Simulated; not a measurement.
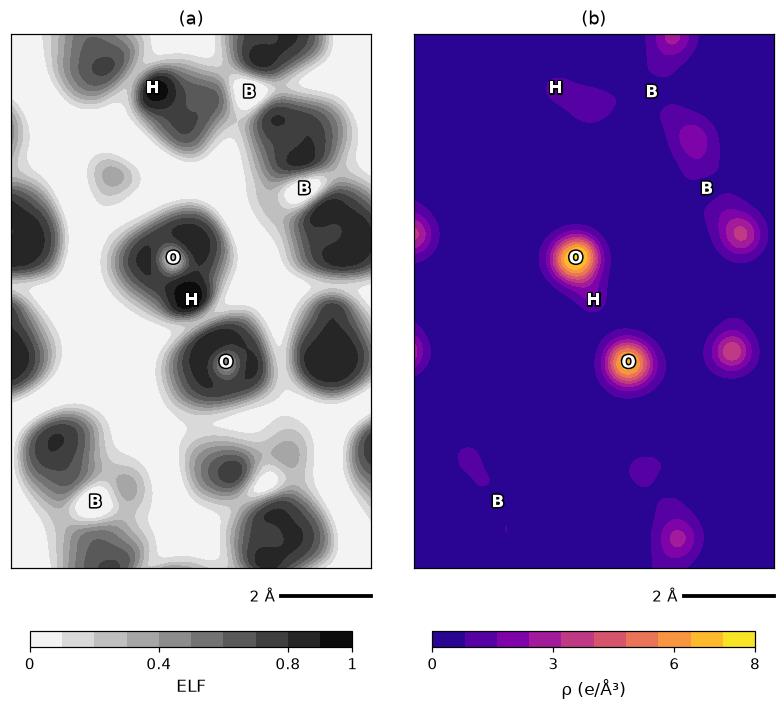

BHO2. (a) ELF; (b) valence electron density on the (110) plane of the conventional cell.

Space group P2₁/c.

These are results of DFT PBEsol, scalar-relativistic, plane waves, PAW, not measurements.

### Interpret the plot.

The plane passes through B, H and O nuclei.
Atoms just off the plane (B, 0.3 Å away, H, 0.4 Å away and O, 0.5 Å away) can leave unmarked features too.
O–H (1.01 Å): ρ at the midpoint is about 3.6 e/Å³; the ELF climbs to about 0.95 towards the hydrogen, as it does in any bond to H (a covalent bond by its length).
Between the atoms the lowest density in this plane is 0.003 e/Å³.
The ELF also peaks beside O, away from the bonds: lone-pair regions.

### Does the calculation give a band gap?

It is gapped, with a Kohn–Sham gap of 6.3 eV at the computed k-points (the band edges may lie off the mesh, which would make the gap smaller).

Time and hardware: the PBEsol single point behind this (48 atoms in its input) took 3 min on 8 threads of Arm Neoverse V2, with a peak memory of 7.2 GiB. The host was shared, so the time is rough. The program was a development build.
